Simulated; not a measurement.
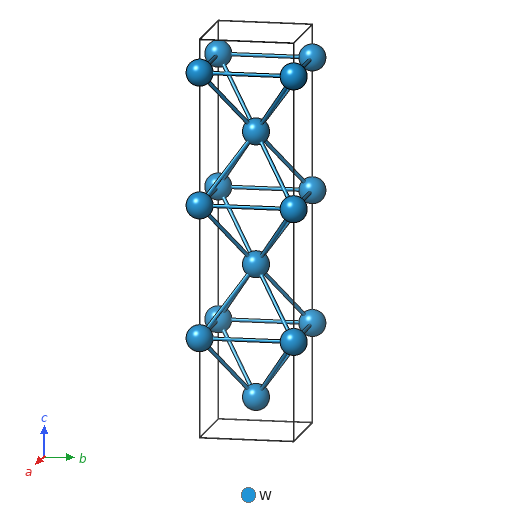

System: W, space group Fm-3m (No. 225). The picture shows the cell.

The given structure:
```yaml
crystal:
  lattice:
    - [-2.03000, -2.03000, 0.00000]
    - [2.03000, -2.03000, 0.00000]
    - [0.00000, 0.00000, 12.18000]
  atoms:
    - { symbol: W, position: [0.00000, 0.00000, 0.91665] }
    - { symbol: W, position: [0.50000, 0.50000, 0.08332] }
    - { symbol: W, position: [0.00000, 0.00000, 0.24998] }
    - { symbol: W, position: [0.50000, 0.50000, 0.41665] }
    - { symbol: W, position: [0.00000, 0.00000, 0.58332] }
    - { symbol: W, position: [0.50000, 0.50000, 0.74998] }
```

Method: rigid slide of a crystal across a plane by tilting cell vector c, one fault a cell, unrelaxed, by plane-wave density functional theory with PAW datasets, free energies less that of the undisturbed cell; scalar-relativistic. Level: r2SCAN, no spin polarisation.

wave cutoff 500 eV; k mesh 16×16×4; occupations Gaussian; smearing width 0.15 eV; k shift (0, 0, 0) (mesh steps); start as given; height of the cut 0 (fraction of cell vector c); slip vector (1, 0) (multiples of cell vectors a and b).

The points at slip 0.6, 0.7, 0.8 and 0.9 follow from computed ones by symmetry.

Predict the fault energy and shear traction against slip. The slip takes the values 0.0, 0.1, 0.2, 0.3, 0.4, 0.5, 0.6, 0.7, 0.8, 0.9.

The highest fault energy among the points, a lower bound to the barrier to rigid slip along this vector, is 2280 mJ/m² at slip 0.5; at slip 0.1 the energy lies below that of the undisturbed crystal (−5.9 mJ/m²), which is therefore not the lowest state along this slip. The shear traction goes from 0.00 GPa at slip 0.0 to −2.90 GPa at 0.9, not monotonically, with a high of 30.67 GPa at 0.3 and a low of −30.67 GPa at 0.7. The spacing at cut is 2.03 Å.

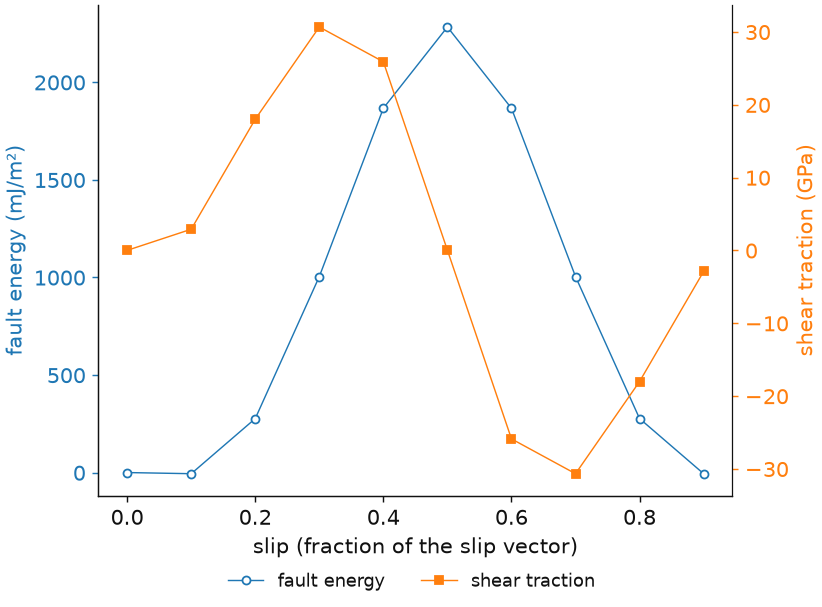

Note: reference crystal is not relaxed.

Run times: 6 of the runs behind this (r2SCAN single point; inputs of 6 atoms) took 12 to 32 s of wall time each (median 31 s), on 2 threads of AMD EPYC 9R45 (Zen 5). Launch command: `dft run input.yaml --threads 2 --pin off --max-ram 5120MiB --backend cpu --events-out ev --progress --plain --runs-dir out`. The hosts were shared, and the program was a development build.
